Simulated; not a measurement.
```
Ag O
1.0
     4.81600    0.00000    0.00000
     0.00000    0.00000   -4.81600
     0.00000    4.81600    0.00000
Ag O
4 4
Cartesian
  2.4080 0.0000 -2.4080
  0.0000 2.4080 -2.4080
  0.0000 0.0000 0.0000
  2.4080 2.4080 0.0000
  3.6120 1.2040 -3.6120
  1.2040 3.6120 -3.6120
  1.2040 1.2040 -1.2040
  3.6120 3.6120 -1.2040
```

Space group F-43m; computed pressure about 18 GPa in this cell.

Method: Kohn-Sham DFT of a periodic cell, PBE, built-in PAW.

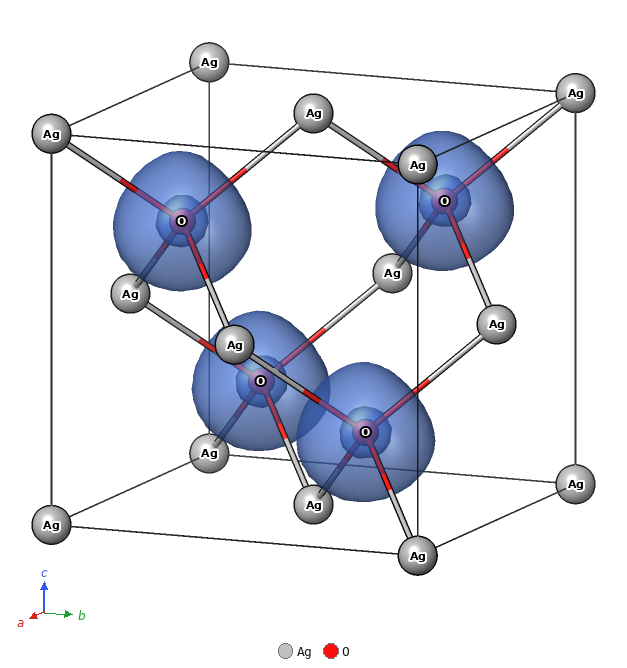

AgO. Isosurface of the ELF at 0.65 (blue), seen slightly off an axis. Core shells and regions of very low density are left out. Sticks mark near contacts.

Q: Describe the localisation domains.

A: At this value the surface marks out four regions wrapped around O (the valence shell of each), counted in one cell of 8 atoms. Any copies at cell faces, edges or corners count once. Profiles from the grid: Ag–O (2.09 Å): the ELF peaks at about 0.80 in the valence shell of O, 0.6 Å from its nucleus, and drops to about 0.15 between the two atoms; no localised pair shows between them.

Time and hardware: a run of the PBE single point behind this (2 atoms in its input) took 1.7 s (wall time) on one thread of Intel Xeon at 2.3 GHz, with a peak memory of 0.33 GiB. The host was shared, and the program was a development build.
